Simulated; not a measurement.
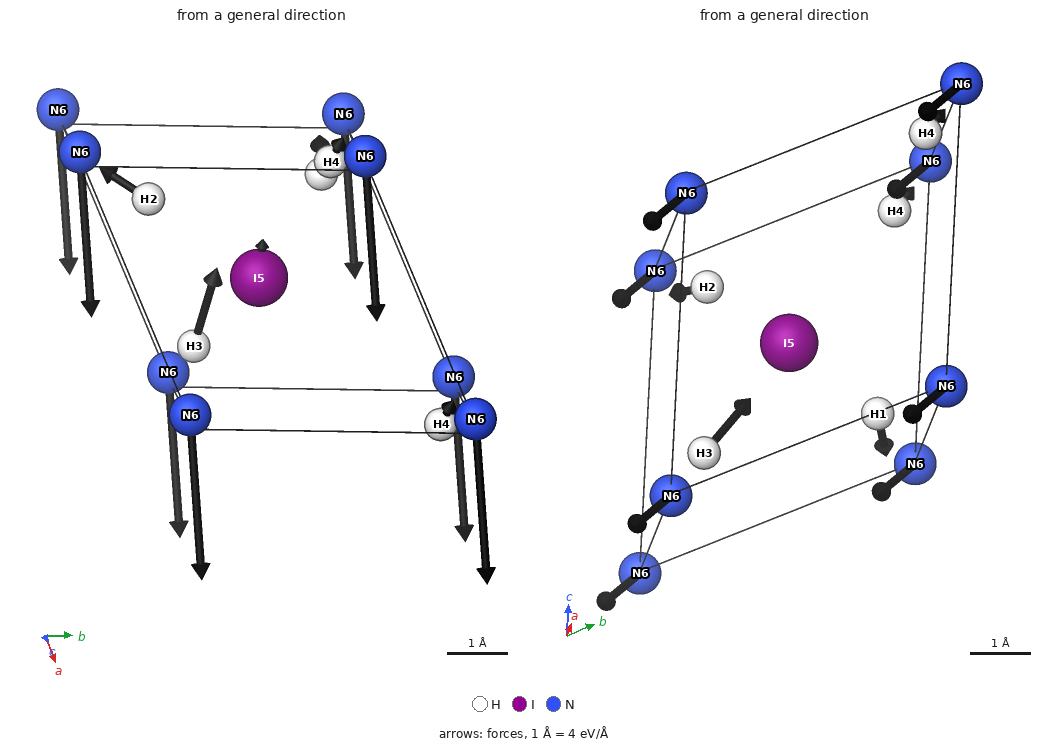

Shown here is a spheres-only view of the crystal, taken from two general directions. One cell (the run's own, in a reduced setting) is framed, with atoms on its boundary repeated. The arrows are the computed forces on the atoms.

System: H4IN. Computed with an electronic-structure code, DFT PBE, scalar-relativistic, plane waves, PAW. Settings: plane waves up to 420 eV, k-points about 0.28 Å⁻¹ apart, Gaussian smearing of 0.02 eV, no spin polarisation.

Could this be the end point of a relaxation?

Answer. No. The atoms still feel forces of up to about 9.9 eV/Å, far above a usual threshold of 0.01 to 0.03 eV/Å.

Identify the atom with the maximum force.

Answer. N6, about 9.9 eV/Å.

The structure comes from a structure listed in the Materials Project. The cell was then strained or its atoms displaced on purpose. It was the input of a calculation with the program.

The PBE single point behind this (6 atoms in its input) took 32 s (wall time) on one thread (processor not recorded). The program was a development build.
